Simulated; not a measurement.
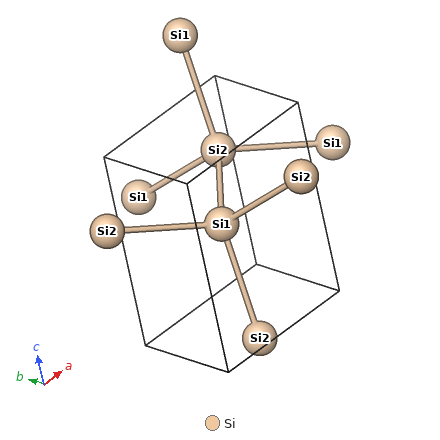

The system is Si (Fd-3m, No. 227; 2 atoms in the cell); the picture shows the reference structure. The energy is mapped over volume and the cell's shape. The first coordinate is: volume per atom; the second: c/a of the conventional cell. Nothing is relaxed (symmetry fixes all fractional coordinates). The scan uses an 11 × 11 grid. Points are written as (first, second). Energies are in meV/atom, from the lowest grid point. The band gap closes in part of the range. All numbers below come from an electronic-structure code, DFT PBE, scalar-relativistic, plane waves, PAW. Settings: cutoff 420 eV, k-mesh 10×10×10, gaussian smearing 0.05 eV, no spin polarisation.

Its coordinates:

```yaml
crystal:
  lattice:
    - [0.00000, 2.73476, 2.73476]
    - [2.73476, 0.00000, 2.73476]
    - [2.73476, 2.73476, 0.00000]
  atoms:
    - { symbol: Si, position: [0.50000, 0.50000, 0.50000] }
    - { symbol: Si, position: [0.75000, 0.75000, 0.75000] }
```

Range: volume per atom from 18.00 to 22.91 Å³; c/a of the conventional cell from 0.834 to 1.200.

### What landscape does the calculation give?

The lowest grid point is at (20.45 Å³, 1.000). No other kind of well shows on this grid. The highest grid point, (18.00 Å³, 1.200), lies 239 meV/atom above the lowest. Round the minimum the two coordinates are nearly uncoupled.

| c/a of the conventional cell ↓, volume per atom → | 18.00 | 18.49 | 18.98 | 19.47 | 19.96 | 20.45 | 20.94 | 21.43 | 21.93 | 22.42 | 22.91 |
| --- | --- | --- | --- | --- | --- | --- | --- | --- | --- | --- | --- |
| 1.200 | 239 | 205 | 182 | 167 | 160 | 160 | 165 | 176 | 191 | 211 | 233 |
| 1.157 | 188 | 152 | 127 | 110 | 101 | 100 | 104 | 114 | 129 | 148 | 171 |
| 1.115 | 149 | 112 | 84 | 67 | 57 | 55 | 58 | 68 | 83 | 101 | 124 |
| 1.075 | 123 | 84 | 56 | 37 | 26 | 23 | 27 | 36 | 50 | 69 | 91 |
| 1.037 | 107 | 68 | 39 | 20 | 9 | 6 | 9 | 18 | 32 | 50 | 72 |
| 1.000 | 102 | 63 | 34 | 14 | 3 | 0 | 3 | 12 | 26 | 44 | 66 |
| 0.964 | 107 | 67 | 39 | 19 | 9 | 5 | 8 | 17 | 31 | 50 | 72 |
| 0.930 | 119 | 80 | 52 | 33 | 23 | 20 | 23 | 33 | 47 | 66 | 88 |
| 0.897 | 135 | 98 | 72 | 54 | 45 | 42 | 47 | 56 | 71 | 90 | 113 |
| 0.865 | 156 | 120 | 95 | 80 | 72 | 71 | 76 | 87 | 103 | 122 | 146 |
| 0.834 | 178 | 145 | 122 | 108 | 102 | 103 | 110 | 122 | 139 | 160 | 184 |

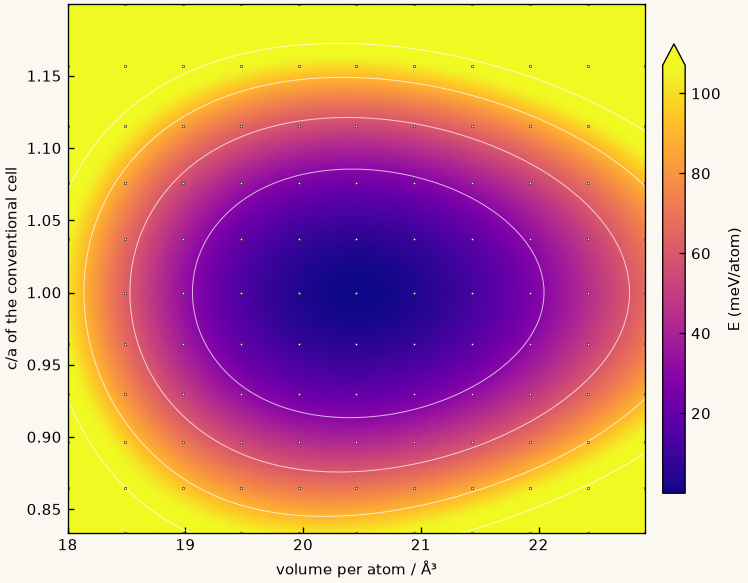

In the figure: a smooth colour map with a few white contour lines, dots at the grid points, one colour for all values above the top of the scale. Between grid points the surface is interpolated.

Time for the 121 points that were run: 96 s on 1 thread of AMD EPYC 9R45 96-Core Processor (Zen 5), on a shared host.

PAW datasets: the set soft_1.
